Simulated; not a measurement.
Take the following structure.

```yaml
crystal:
  lattice:
    - [3.60498, 0.00000, 0.00000]
    - [-1.80249, 3.12200, 0.00000]
    - [0.00000, 0.00000, 13.56343]
  atoms:
    - { symbol: Te, position: [0.33333, 0.66667, 0.38156] }
    - { symbol: Te, position: [0.66667, 0.33333, 0.61844] }
    - { symbol: Te, position: [0.66667, 0.33333, 0.88156] }
    - { symbol: Te, position: [0.33333, 0.66667, 0.11844] }
    - { symbol: W, position: [0.33333, 0.66667, 0.75000] }
    - { symbol: W, position: [0.66667, 0.33333, 0.25000] }
```

Question: Characterise the structure given above.

Answer: Formula: Te$_{2}$W. It takes space group P6_3/mmc (No. 194) on a primitive hexagonal lattice. It belongs to the family called 2H molybdenite (MoS₂) type. It has 6 atoms to the cell (4 Te, 2 W). The coordination shell of Te holds three W in a trigonal pyramidal arrangement at 2.74 Å. Each W has six Te in a trigonal prismatic arrangement at 2.74 Å. The contacts within bonding distance build Te2W layers parallel to (001).

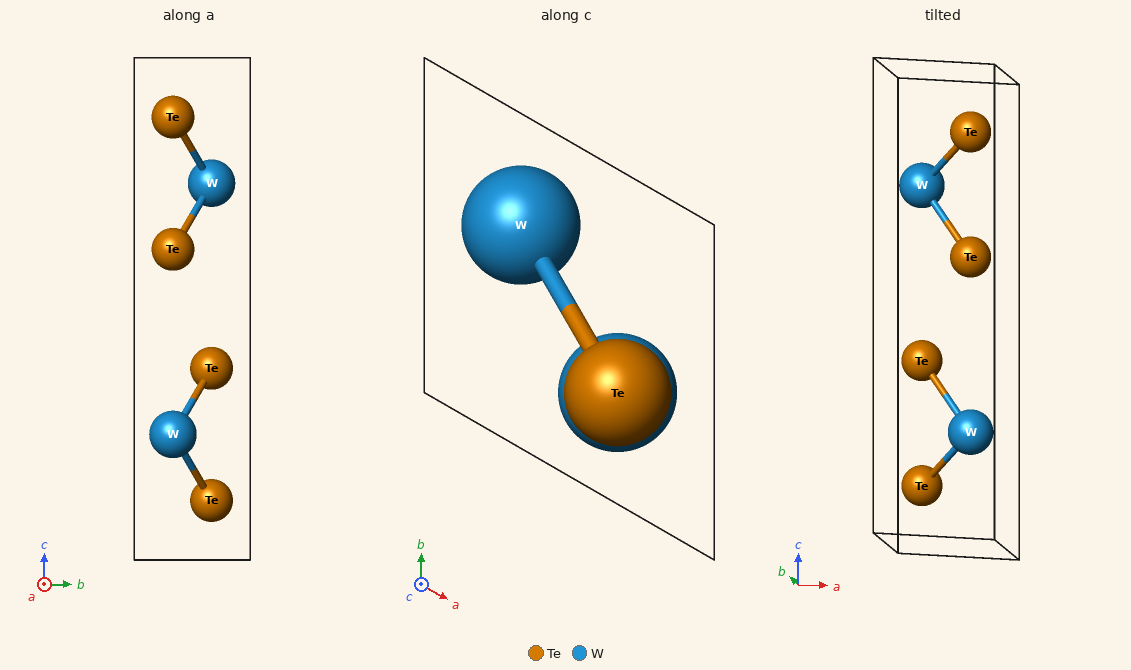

A ball-and-stick rendering, viewed along the a axis, along the c axis and slightly off an axis. The conventional unit cell is drawn as a box.

It goes back to a structure listed in the Materials Project. Later steps of the study changed the cell or its atoms. It went into a calculation with the program.

The run behind this (6 atoms in its input, 2 SCF iterations) took 22 s of wall time on one thread of Intel Xeon 6975P-C (Granite Rapids), with a peak memory of 0.53 GiB. Launch command: `dft run input.yaml --threads 1 --pin off --max-ram 2560MiB --backend cpu --events-out ev --progress --plain --runs-dir out`. The host was shared, so the time is rough. The program was a development build.
